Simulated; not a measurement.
# Single-point calculation of MgO (part 1 of 2)

- system: MgO (interface cell, 42 atoms in the cell)
- method: DFT, PBE, plane waves, PAW, spin-polarised

The structure derives from an entry of the Crystallography Open Database. Some settings of this run were made unusual or wrong on purpose.

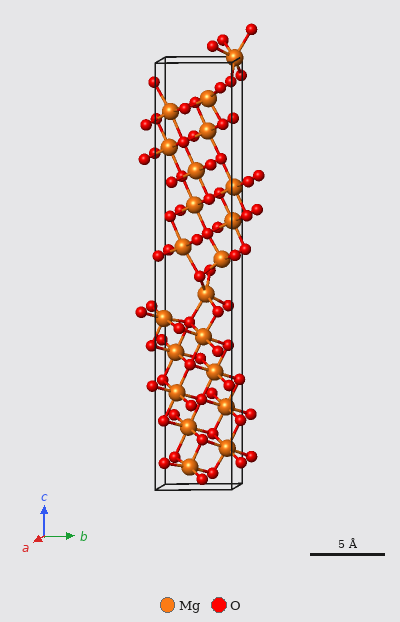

**Figure 1.** The structure as given in the input (ball-and-stick view of the cell of the calculation, seen slightly off an axis; bonded neighbours outside the cell are drawn too).

**Outcome**

- outcome: converged
- electrons treated: 336
- free energy: −52372.5289 eV
- Fermi energy: 8.657 eV
- gap on the k-point mesh: 2.17 eV
- net moment of the cell: 0.00 μB
- integrated absolute moment: 0.00 μB
- largest force (length of the vector): 0.006 eV/Å
- hardware: 4 threads of Intel Xeon (Granite Rapids), 128 GiB of memory available, shared host
- wall time: 3.1 min (CPU time 11 min)
- peak memory: 4.9 GiB

**Notes**

The input was spoiled on purpose: a spin that needn't suit the system (`magnetization`). The run converged; whether the setting changed the result can't be told without a sound run beside it. Warnings of the run: starting moments were lost or changed.

**Input**
```yaml
crystal:
  lattice:
    - [3.0078233108, 0.0, 0.0]
    - [-1.5039116554, 4.9879106788, 0.0]
    - [0.0, 0.0, 29.2331178402]
  atoms:
    - { symbol: Mg, position: [0.0818537388, -0.0858976164, 0.9982585374] }
    - { symbol: Mg, position: [0.2939247818, 0.3391254242, 0.137041415] }
    - { symbol: Mg, position: [0.4781426317, 0.7076585098, 0.2683677525] }
    - { symbol: O, position: [0.1984435217, 0.1480292555, 0.0657385599] }
    - { symbol: O, position: [0.3852165916, 0.5218077234, 0.2030473713] }
    - { symbol: O, position: [0.5722268982, 0.89568309, 0.3321505932] }
    - { symbol: Mg, position: [0.5647742202, 0.8807842261, 0.0908670599] }
    - { symbol: Mg, position: [0.2056494116, 0.1625576271, 0.3114523326] }
    - { symbol: Mg, position: [0.4180629299, 0.5864657429, 0.4500697884] }
    - { symbol: O, position: [0.4627000607, 0.6765937676, 0.0310670026] }
    - { symbol: O, position: [0.1142684525, 0.9799175231, 0.2454208049] }
    - { symbol: O, position: [0.3011875937, 0.3535024494, 0.382721179] }
    - { symbol: Mg, position: [0.7497281316, 0.2508587328, 0.2242425464] }
    - { symbol: Mg, position: [0.934832938, 0.6208629363, 0.3575877445] }
    - { symbol: O, position: [0.6577615712, 0.0668642292, 0.1572341281] }
    - { symbol: O, position: [0.8417566713, 0.4348402513, 0.2912342277] }
    - { symbol: O, position: [1.0368277567, 0.8248272717, 0.4173911747] }
    - { symbol: Mg, position: [0.840198533, 0.4315864334, 0.051334233] }
    - { symbol: Mg, position: [1.0213412893, 0.7940723583, 0.1801063189] }
    - { symbol: Mg, position: [0.6593354282, 0.0698339671, 0.3971783932] }
    - { symbol: O, position: [0.9273725635, 0.6059768112, 0.1163188829] }
    - { symbol: O, position: [0.9092102448, 0.5681106741, 0.4986018483] }
    - { symbol: O, position: [0.0718283275, 0.8924722799, 0.8564708797] }
    - { symbol: O, position: [0.2502730018, 0.2491702754, 0.7242191587] }
    - { symbol: Mg, position: [-0.0293077003, 0.6901660745, 0.9154118198] }
    - { symbol: Mg, position: [0.1615480751, 0.0717435125, 0.790774283] }
    - { symbol: Mg, position: [0.3389763969, 0.426590989, 0.6576637033] }
    - { symbol: O, position: [0.3434914244, 0.4357677544, 0.8979280093] }
    - { symbol: O, position: [-0.0233630046, 0.7018917134, 0.6802224122] }
    - { symbol: O, position: [0.1569793472, 0.0627643639, 0.5505377113] }
    - { symbol: Mg, position: [0.8864635155, 0.5215212012, 0.7456637119] }
    - { symbol: Mg, position: [0.0694926289, 0.887754849, 0.6162107329] }
    - { symbol: O, position: [0.5239114303, 0.796443403, 0.7682033026] }
    - { symbol: O, position: [0.703378138, 0.1554903751, 0.636857131] }
    - { symbol: Mg, position: [0.4309532941, 0.610629523, 0.8322201986] }
    - { symbol: Mg, position: [0.6140964925, 0.976807526, 0.7027690777] }
    - { symbol: Mg, position: [0.7941000607, 0.3370636844, 0.5662114602] }
    - { symbol: O, position: [0.5906872667, 0.9311004807, 0.9497095631] }
    - { symbol: O, position: [0.797076267, 0.3428823987, 0.8115843671] }
    - { symbol: O, position: [0.4285717879, 0.6059338468, 0.5919410825] }
    - { symbol: Mg, position: [0.7062410163, 0.1613482198, 0.8822426762] }
    - { symbol: Mg, position: [0.5297862742, 0.8083961413, 0.5330104714] }
basis:
  ecutwfc: 420
kpoints:
  mp_grid: { grid: [8, 8, 1] }
hamiltonian:
  xc: pbe
scf:
  occupations: { method: gaussian, width: 0.05 }
  max_iter: 75
output:
  forces: true
  eigenvalues: true
  stress: true
magnetization:
  spin_polarized: true
  initial_magnetization: 7
```

Command:
```bash
dft run input.yaml --threads 4 --pin off --max-ram 12288MiB --backend cpu --events-out ev --progress --plain --runs-dir out
```

**Log**
```
Engine: dft, x86_64-unknown-linux-gnu
Pseudopotentials: kind: paw
Pseudopotential: Mg, paw, valence charge 10, recommended cutoff 420 eV (normal), Mg.paw
Pseudopotential: O, paw, valence charge 6, recommended cutoff 420 eV (normal), O.paw
Functional definition: PBE
  parameter kappa = 0.804
  parameter beta = 0.06672455060314922
  exchange = pbe_x(kappa = kappa, mu = beta*pi^2/3)
  correlation = pbe_c(beta = beta)
Crystal: 42 atoms, lattice volume = 438.577 Å³
Basis set: ecut = 420 eV, 8533 PW (Γ), exchange–correlation on 48×72×400 points (8 copies of the dense FFT grid, shifted against one another)
Bands: 214, of which v1, the nominal top of the filled ones, is band 168 counted from 1 (167 counted from 0)
Symmetry: 1 space group operations
Space group: P1 (ITA 1), of the structure as read, at distance tolerance 7.6e-5 Å
Magnetic group: BNS 1.1 (UNI 1), of the structure as read, at distance tolerance 7.6e-5 Å
k-points: 34 of 64 (time reversal used)
Non-local potential: Mg, projectors of the file, l = 0: 3, l = 1: 2, l = 2: 1
Non-local potential: O, projectors of the file, l = 0: 2, l = 1: 2, l = 2: 1
PAW form: soft (Blöchl's): semilocal exchange-correlation on the pseudo side does not see the compensation charge
PAW one-centre angular grid: Mg, 110 points (default); XC on 64 Gauss nodes
PAW one-centre angular grid: O, 110 points (default); XC on 64 Gauss nodes
Initial density: superposition of atomic densities (chi_scale 0.1, normalization cell, long waves kept (reshape's long-wave potential 0.40 eV rms))
Starting moments: Σ|m| = 7 μB on 42 of 42 sites
Initial wavefunctions: pseudopotential atomic-orbital guess
Functional: x = pbe(κ = 0.804, μ = 0.2195149727645171), c = pbe(β = 0.06672455060314922)
SCF iter   1: F=—  HF=-52356.014426 eV  |F-HF|=—  |Δ(HF+E_count)|=         —  Δρ=6.28e-2 (↑2.12e-2 ↓6.28e-2)  dr2=5.06e1  dr2_m=2.80e0  M=7.000 μB ∫|m|=7.000 μB  β_m=1.00  ethr=3.10e-3  ⟨swp⟩=6.1  Hψ=59169  notcnv=0  defer=341
preconditioner: auto → Kerker (q_TF=auto, 2.610 Å⁻¹)  [metal: Δε(μ)=0.005 eV  Ē_g=11.049 eV  σ=0.050 eV  W_gap=0.06  n_scr=132 (ndim 8)  ℏωp=19.9 eV  f_vac=0.021  D(μ)=14.78/eV (n_scr^D=104)]
spin=Collinear: Kerker preconditioning applied to the charge; magnetization (m = ρ↑ − ρ↓) channel mixes plain (no charge-response kernel on spin).
SCF iter   2: F=—  HF=-52371.992862 eV  |F-HF|=—  |Δ(HF+E_count)|=         —  Δρ=4.01e-2 (↑3.10e-2 ↓4.01e-2)  dr2=1.12e1  dr2_m=2.14e0  M=0.000 μB ∫|m|=0.830 μB  β_m=0.30  ethr=3.10e-3  ⟨swp⟩=2.1  Hψ=20252  notcnv=0  defer=2612
Mixer restart at iter 2: flushing history
preconditioner: auto → Resta (q_TF=auto, 2.610 Å⁻¹)  ε∞=3.3  [insulator: Δε(μ)=2.628 eV  Ē_g=15.254 eV  σ=0.050 eV  W_gap=1.00  n_scr=132 (ndim 8)  ℏωp=23.0 eV  f_vac=0.020  D(μ)=0.00/eV (n_scr^D=0)  ε∞_Penn≈3.3]
spin=Collinear: Resta preconditioning applied to the charge; magnetization (m = ρ↑ − ρ↓) channel mixes plain (no charge-response kernel on spin).
SCF iter   3: F=—  HF=-52371.849133 eV  |F-HF|=—  |Δ(HF+E_count)|=   1.44e-1  Δρ=2.62e-2 (↑2.41e-2 ↓2.62e-2)  dr2=5.39e0  dr2_m=1.12e0  M=0.000 μB ∫|m|=0.640 μB  β_m=0.30  ethr=3.10e-3  ⟨swp⟩=2.4  Hψ=14831  notcnv=0  defer=2657
SCF iter   4: F=—  HF=-52371.984271 eV  |F-HF|=—  |Δ(HF+E_count)|=   1.35e-1  Δρ=1.66e-2 (↑1.66e-2 ↓1.08e-2)  dr2=7.39e-1  dr2_m=5.85e-1  M=0.000 μB ∫|m|=0.507 μB  β_m=0.30  ethr=1.60e-3  ⟨swp⟩=3.3  Hψ=25002  notcnv=0  defer=2709
SCF iter   5: F=—  HF=-52372.263967 eV  |F-HF|=—  |Δ(HF+E_count)|=   2.80e-1  Δρ=9.65e-3 (↑8.54e-3 ↓9.65e-3)  dr2=9.25e-2  dr2_m=3.08e-1  M=0.000 μB ∫|m|=0.391 μB  β_m=0.30  ethr=2.20e-4  ⟨swp⟩=2.9  Hψ=18853  notcnv=0  defer=2712
SCF iter   6: F=—  HF=-52372.380951 eV  |F-HF|=—  |Δ(HF+E_count)|=   1.17e-1  Δρ=6.89e-3 (↑6.89e-3 ↓6.35e-3)  dr2=3.60e-2  dr2_m=1.65e-1  M=0.000 μB ∫|m|=0.302 μB  β_m=0.30  ethr=2.75e-5  ⟨swp⟩=2.2  Hψ=18463  notcnv=0  defer=2697
SCF iter   7: F=—  HF=-52372.457084 eV  |F-HF|=—  |Δ(HF+E_count)|=   7.61e-2  Δρ=4.78e-3 (↑4.63e-3 ↓4.78e-3)  dr2=3.49e-3  dr2_m=8.79e-2  M=0.000 μB ∫|m|=0.233 μB  β_m=0.30  ethr=1.07e-5  ⟨swp⟩=2.0  Hψ=24505  notcnv=0  defer=2697
SCF iter   8: F=—  HF=-52372.491913 eV  |F-HF|=—  |Δ(HF+E_count)|=   3.48e-2  Δρ=3.47e-3 (↑3.43e-3 ↓3.47e-3)  dr2=1.06e-3  dr2_m=4.75e-2  M=0.000 μB ∫|m|=0.180 μB  β_m=0.30  ethr=1.04e-6  ⟨swp⟩=2.5  Hψ=22594  notcnv=0  defer=2697
Mixer restart at iter 8: flushing history
spin-set hold released at iteration 8 (site moments contracting): the magnetisation degrees of freedom join the quasi-Newton model from the next iteration; the mixer history was flushed
SCF iter   9: F=—  HF=-52372.508852 eV  |F-HF|=—  |Δ(HF+E_count)|=   1.69e-2  Δρ=2.56e-3 (↑2.53e-3 ↓2.56e-3)  dr2=7.08e-4  dr2_m=2.59e-2  M=0.000 μB ∫|m|=0.140 μB  β_m=0.65  ethr=3.16e-7  ⟨swp⟩=2.3  Hψ=21860  notcnv=0  defer=2697
SCF iter  10: F=—  HF=-52372.528951 eV  |F-HF|=—  |Δ(HF+E_count)|=   2.01e-2  Δρ=1.63e-4 (↑1.63e-4 ↓1.27e-4)  dr2=7.94e-5  dr2_m=7.49e-5  M=0.000 μB ∫|m|=0.018 μB  β_m=0.79  ethr=2.11e-7  ⟨swp⟩=3.0  Hψ=28418  notcnv=0  defer=2697
SCF iter  11: F=—  HF=-52372.528893 eV  |F-HF|=—  |Δ(HF+E_count)|=   5.78e-5  Δρ=7.59e-5 (↑4.28e-5 ↓7.59e-5)  dr2=4.21e-5  dr2_m=7.61e-6  M=0.000 μB ∫|m|=0.006 μB  β_m=0.88  ethr=2.36e-8  ⟨swp⟩=2.1  Hψ=19891  notcnv=0  defer=2696
SCF iter  12: F=—  HF=-52372.528932 eV  |F-HF|=—  |Δ(HF+E_count)|=   3.89e-5  Δρ=4.96e-5 (↑4.96e-5 ↓3.77e-5)  dr2=2.60e-5  dr2_m=4.28e-7  M=0.000 μB ∫|m|=0.001 μB  β_m=0.75  ethr=1.25e-8  ⟨swp⟩=2.6  Hψ=17874  notcnv=0  defer=2696
SCF iter  13: F=—  HF=-52372.528933 eV  |F-HF|=—  |Δ(HF+E_count)|=   1.37e-6  Δρ=8.37e-6 (↑8.37e-6 ↓8.06e-6)  dr2=1.21e-6  dr2_m=1.33e-7  M=0.000 μB ∫|m|=0.001 μB  β_m=0.88  ethr=7.74e-9  ⟨swp⟩=2.0  Hψ=17016  notcnv=0  defer=2696
SCF iter  14: F=—  HF=-52372.528935 eV  |F-HF|=—  |Δ(HF+E_count)|=   1.80e-6  Δρ=7.63e-6 (↑6.90e-6 ↓7.63e-6)  dr2=7.38e-7  dr2_m=1.28e-8  M=0.000 μB ∫|m|=0.000 μB  β_m=0.73  ethr=3.59e-10  ⟨swp⟩=2.3  Hψ=17413  notcnv=0  defer=2696
SCF iter  15: F=—  HF=-52372.528935 eV  |F-HF|=—  |Δ(HF+E_count)|=   2.24e-8  Δρ=1.81e-6 (↑1.81e-6 ↓1.31e-6)  dr2=1.57e-8  dr2_m=7.19e-9  M=0.000 μB ∫|m|=0.000 μB  β_m=0.86  ethr=2.98e-11  ⟨swp⟩=11.5  Hψ=83064  notcnv=0
SCF iter  16: F=—  HF=-52372.528935 eV  |F-HF|=—  |Δ(HF+E_count)|=   2.49e-8  Δρ=1.02e-6 (↑8.41e-7 ↓1.02e-6)  dr2=1.05e-8  dr2_m=3.74e-10  M=0.000 μB ∫|m|=0.000 μB  β_m=0.71  ethr=4.67e-12  ⟨swp⟩=3.0  Hψ=31212  notcnv=0
SCF iter  17: F=-52372.528935 eV  HF=-52372.528935 eV  |F-HF|=8.00e-11  |Δ(HF+E_count)|=   1.69e-9  Δρ=1.83e-7 (↑1.83e-7 ↓1.51e-7)  dr2=1.26e-10  dr2_m=7.52e-11  M=0.000 μB ∫|m|=0.000 μB  ethr=3.13e-12  ⟨swp⟩=2.8  Hψ=27515  notcnv=0
SCF 1 converged in 17 iterations: F = -52372.528935 eV  dr2 = 1.26e-10
  greatest PAW one-centre occupation: 1.000 electrons in one spin orbital (limit 2), on the Mg atom at site 41 (counted from 0), in its partial waves of l = 0
```

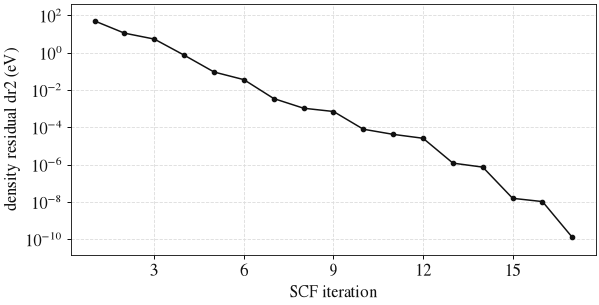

**Figure 2.** Convergence of the self-consistent field: density residual dr2 against the SCF iteration. The residual falls at every step.

```
WARN: the starting moments were not kept: the SCF closed with an absolute magnetisation of 1.4e-5 μB, where they sum to 7 μB in size (42 sites). That is at most 0.1 of that sum. Measured as dr2_m measures the in/out step, that magnetisation stands 1.4e-11 eV from none, at or under the dr2_threshold of 1.0e-7 eV: it is no larger than a step whose dr2_m would equal this threshold. The system may hold no moment; this SCF shows only that its start led to no more than that. To try another start: raise the starting moments (crystal.atoms[].spin, magnetization.per_species, magnetization.initial_magnetization, or on a non-collinear deck that types none of these the spinor_matrix: blocks that start its atoms; where the total moment is fixed, keep their sum and leave initial_magnetization as it is; typed ones take the place of any that the run laid by itself, positive ones on a crystal's lanthanoids without a Hubbard term where scf.initial_density.shell_occupations: [] is typed) or, if the notice of its spin-set hold's release reads "site moments contracting" or "site moments show no strong build", lengthen the hold (scf.mixing.spin_hold: { on: { confirm: 4 } }). Each may lead to a state that holds a moment. A second SCF, from the converged charge density, with the starting moments and any scf.initial_density.shell_occupations laid on it anew, would have followed, and was not run: the deck does not ask for one (magnetization.retry_lost_moments is false, the default). To let it run, set magnetization.retry_lost_moments: true and run the deck again, where that key's refused combinations let it; where memory then withholds it, that run's warning says so.
SCF converged after 17 iterations
Magnetization: 0.0000 μB (168.0000 up, 168.0000 down)
Absolute magnetization: 0.0000 μB (∫|ρ↑−ρ↓|, with the PAW one-centre terms)
Spin contamination: 0.0000 ħ² per cell (⟨S²⟩ above its minimum at these occupations)
Per-site moments (μB) at R_I (Å): [(1.0315428532866038e-7, 0.8534015816074355), (-1.576574636978786e-8, 0.865283835575153), (-1.0747061606426269e-8, 0.860948714879918), (3.788306473136197e-7, 0.8691186449523679), (3.477190160959562e-9, 0.8723179188786842), (1.956028668059959e-8, 0.860948714879918), (-4.0795678392869233e-8, 0.8345671281740051), (-1.5786879288239018e-8, 0.865236107839431), (1.0443951157719006e-7, 0.8533893525900699), (2.5362377802551386e-7, 0.8345671281740051), (3.987212788524423e-9, 0.8722506217912679), (3.7484698923374534e-7, 0.8694050554649156), (-8.902070353456746e-9, 0.8722506217912679), (-4.04505854786067e-8, 0.8343681687138809), (3.025073561838952e-8, 0.8705712565388029), (3.079462658118786e-8, 0.8706840436703567), (2.539006077669024e-7, 0.8343681687138809), (-2.2710879430256178e-8, 0.8358825046074833), (-1.0581730069236146e-8, 0.8610638373795956), (-2.2110474475431156e-8, 0.8356879643795988), (1.8651532041337508e-8, 0.8610638373795956), (-1.5336744805892762e-6, 0.8533893525900699), (9.782826745139007e-8, 0.8236662059475071), (2.4619032049218547e-8, 0.8750471572466367), (4.756818158349431e-8, 0.8236662059475071), (-9.394276425731408e-9, 0.8711946857171606), (-9.168608619918413e-9, 0.8711261450151181), (-2.7213382450893847e-9, 0.8386148794569037), (3.490057940580337e-8, 0.8614313713798727), (2.3177520154178844e-9, 0.8387013988208091), (-8.174689596056027e-9, 0.8720431818572942), (-6.898546980236372e-9, 0.8614313713798727), (3.573105147036632e-8, 0.8614427550122458), (2.813490792775391e-8, 0.8661787977503609), (-6.9149088705652355e-9, 0.8614427550122458), (-8.05418825516087e-9, 0.8719603860154326), (-4.022558962833634e-9, 0.8596787708820169), (-1.506561654311292e-6, 0.8534015816074355), (2.785696577469032e-8, 0.8661700497974303), (9.839162240327472e-8, 0.8237210964413926), (-4.163572535868476e-9, 0.8598614192640938), (4.827003228037865e-8, 0.8237210964413926)]
Free energy (F): -52372.528935 eV
Harris-Foulkes:  -52372.528935 eV  (|F-HF|=8.00e-11)
Internal energy: -52372.528935 eV  (E = F + TS)
E sigma→0 (E₀):  -52372.528935 eV
Fermi energy:    8.656834 eV
--- Per-component energies (eV) ---
  E_band       = -6609.485825
  E_kinetic    = 5344.020875
  E_local      = -40282.812913  (includes V_loc(G=0)·N_el)
  E_nonlocal   = 2998.640628
  E_hartree    = 14734.411685
  E_xc         = -2200.886624
  E_vxc        = -2819.501251  (∫ρ·V_xc dr)
  E_paw        = -9452.326530  (= ΣΔE_a)
  E_vpaw       = -1318.707958  (= ΣTr[D̂ρ^β])
  E_aug_tail   = 0.051912  (compensation charges beyond the density's cutoff)
  E_ewald      = -23513.627966
  E_smearing   = -0.000000  (= −TS)
  E_closure    = -0.000000  (closes the sum)
  Σ components = -52372.528935   (vs F -52372.528935, Δ=0.00e0)
```
